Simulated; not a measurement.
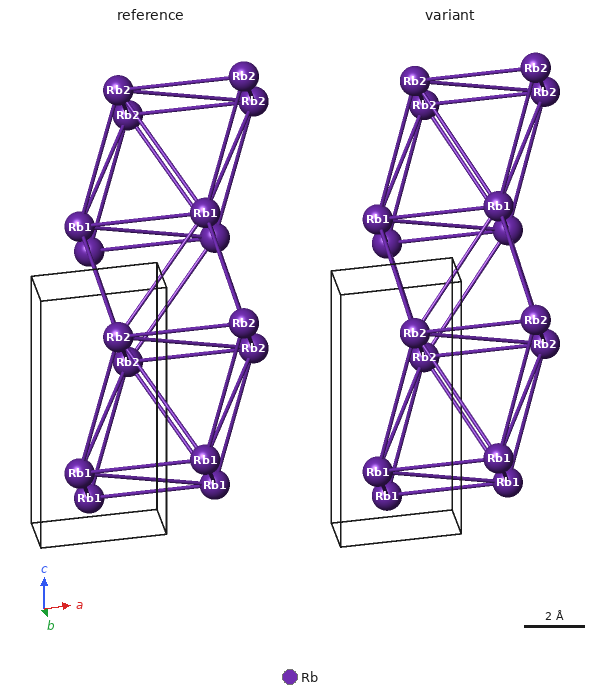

Left: a symmetric starting cell of Rb. Right: the same structure after one change, at the same scale. Style: ball-and-stick. Shown: the cell of the calculation, repeated 2 × 2 × 2 with one cell outlined, from a free direction.

Method: DFT PBEsol, scalar-relativistic, plane waves, PAW. Settings: plane-wave cutoff 420 eV; k-point mesh 9 × 9 × 6; occupations gaussian; smearing width 0.1 eV; no spin polarisation.

Which change leads from the left to the right?

Answer. The cell is strained by +2.2 % along c and −3.8 % across it (volume −5.5 %), the atoms keeping their fractional coordinates. No relaxation follows. The starting cell wasn't computed here and needn't be at equilibrium, so the pressure needn't be due to the change alone.

What does the change do?

Answer. The pressure is −0.1 GPa (not all of it need come from the change, since the unchanged cell can be under pressure at this level too). The principal stresses (compression positive) are −0.3 GPa along c and none across it. All forces vanish by symmetry. Near-neighbour distances before and after: Rb–Rb 5.088 → 4.893 Å, Rb–Rb 5.143 → 5.155 Å. The space group stays P6_3/mmc (No. 194).

The PBEsol single point behind this (2 atoms in its input) took 12 s of wall time on one thread (processor not recorded). Command: `dft run input.yaml --threads 1 --pin off --max-ram 1331MiB --backend cpu --events-out ev --progress --plain --runs-dir out`. The program was a development build.
